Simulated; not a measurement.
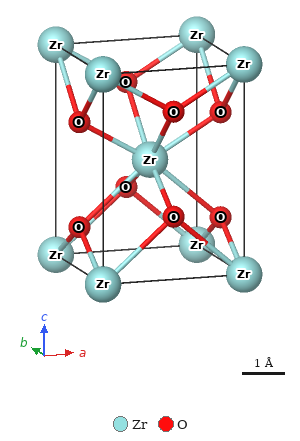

Phonons of solid ZrO₂, at the zone centre. Style: ball-and-stick. Shown: the cell of the calculation, slightly off an axis.

Computed with DFT PBEsol, scalar-relativistic, plane waves, PAW. Set-up: plane-wave cutoff 420 eV; k-point mesh 6 × 6 × 6; occupations gaussian; smearing width 0.05 eV; no spin polarisation.

Frequencies are those without the non-analytic (LO–TO) term.

Q: Which optical modes does it have, at what frequencies, and is it stable there?

A: The calculation's cell holds 6 atoms, so there are 15 optical modes, in 10 levels. The optical modes span 2E_u + 3E_g + A₁g + 2B₁g + A₂u + B₂u. No level is unstable.

```csv
level,symmetry,frequency (cm⁻¹),activity
1,E_u,115,infrared-active
2,E_g,133,Raman-active
3,A₁g,281,Raman-active
4,B₁g,305,Raman-active
5,A₂u,328,infrared-active
6,E_u,434,infrared-active
7,E_g,438,Raman-active
8,B₁g,586,Raman-active
9,E_g,635,Raman-active
10,B₂u,640,silent
```

The modes drawn as arrows (one member of each degenerate set), 6 of the levels:

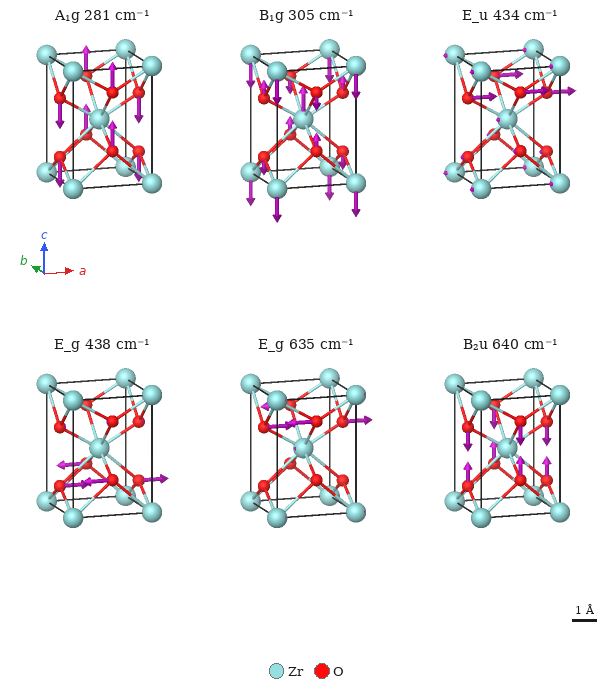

Run time: the PBEsol phonon run behind this took 21 s of wall time on 2 threads of Intel Xeon Platinum 8488C (Sapphire Rapids), with a peak memory of 0.54 GiB. Command: `dft run input.yaml --threads 2 --pin off --max-ram 5120MiB --backend cpu --events-out ev --progress --plain --runs-dir out`. The host was shared with other jobs. The program was a development build.
